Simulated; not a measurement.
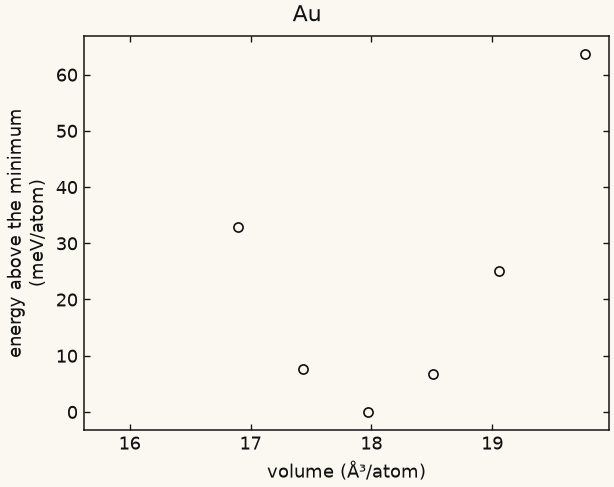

The plot gives the computed energy above the minimum against volume for Au, space group Fm-3m (No. 225).

Structure:
```yaml
crystal:
  lattice:
    - [0.00000, 2.07906, 2.07906]
    - [2.07906, 0.00000, 2.07906]
    - [2.07906, 2.07906, 0.00000]
  atoms:
    - { symbol: Au, position: [0.00000, 0.00000, 0.00000] }
```

Computed with an electronic-structure code: third-order Birch-Murnaghan fit to density functional energies at scaled volumes of the given relaxed cell, shape and atoms relaxed at each volume; energies count from the fitted minimum; plane waves with PAW datasets, Γ-centred k mesh. Level: PBE, no spin polarisation.

- wave cutoff: 420 eV
- k mesh: 18×18×18
- occupations: Gaussian
- smearing width: 0.1 eV

The points at volume 15.817 Å³/atom and 16.356 Å³/atom are left out of the plot. What values does the calculation give there?

```tsv
volume (Å³/atom)	energy above the minimum (meV/atom)
15.817	152.3
16.356	79.4
```

Wall time of the runs, where recorded: PBE single point (7 runs), 1.5 to 2.6 s each on one thread of Intel Xeon Platinum 8488C (Sapphire Rapids); PBE cell relaxation, 3.6 s on 4 threads of Arm Neoverse V1. Each time covers all that its run computed. The hosts were shared, and the program was a development build.
